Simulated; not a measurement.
Input file:

```
crystal:
  lattice:
    - [1.9431795278, 1.1218952235, 6.9799614266]
    - [-1.9431795278, 1.1218952235, 6.9799614266]
    - [0.0, -2.2437904469, 6.9799614266]
  atoms:
    - { symbol: Al, position: [0.9997014526, 0.9997014526, 0.9997014526] }
    - { symbol: Ga, position: [0.5002093934, 0.5002093934, 0.5002093934] }
    - { symbol: As, position: [0.1248616695, 0.1248616695, 0.1248616695] }
    - { symbol: As, position: [0.6252284845, 0.6252284845, 0.6252284845] }
basis:
  ecutwfc: 500
kpoints:
  mp_grid: { grid: [12, 12, 12] }
hamiltonian:
  xc: r2scan
scf:
  occupations: { method: gaussian, width: 0.05 }
output:
  forces: true
  stress: true
  eigenvalues: true
  write_density: true
  write_potential: true
  elf: true
  volumetric_format: npy
```

Run with:

```sh
dft run input.yaml --threads 1 --pin off --max-ram 2560MiB --backend cpu --events-out ev --progress --plain --runs-dir out
```

Below, planes, directions and counts refer to the conventional cell (a = 3.89 Å, b = 3.89 Å, c = 20.94 Å, α = 90.00°, β = 90.00°, γ = 120.00°).

Space group R3m; a cell that goes back to a database of computed crystals (as listed there, or changed since), not necessarily the ambient phase; not relaxed (largest force 0.6 eV/Å).

Theory: DFT r2SCAN, scalar-relativistic, plane waves, PAW.

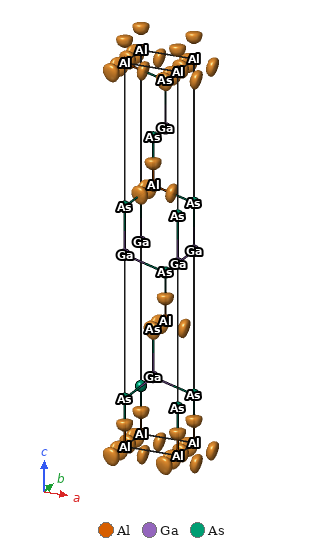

AlGaAs2. Isosurface of the electron localisation function at 0.85 (orange), seen slightly off an axis. Only the valence region is drawn (cores and ρ < 0.01 e/Å³ removed). Sticks mark near contacts.

> What do the ELF domains correspond to?

The ELF exceeds this value in twelve regions between bonded Al–As atoms (shared pairs), counted in one cell of 12 atoms. Regions shared between cells count once. Profiles from the grid: Al–As (2.40 Å): the ELF peaks at about 0.95 between the atoms: a shared electron pair. Ga–As (2.41 Å): the ELF peaks at about 0.80 between the atoms (a covalent bond).

> Does the calculation give a band gap?

It is gapped, with a Kohn–Sham gap of 1.1 eV at the computed k-points (the band edges may lie off the mesh, which would make the gap smaller).

Run time: the r2SCAN single point behind this (4 atoms in its input) needed 1.7 min of wall time on one thread of Intel Xeon at 2.7 GHz, with a peak memory of 0.85 GiB. The host was shared, and the program was a development build.
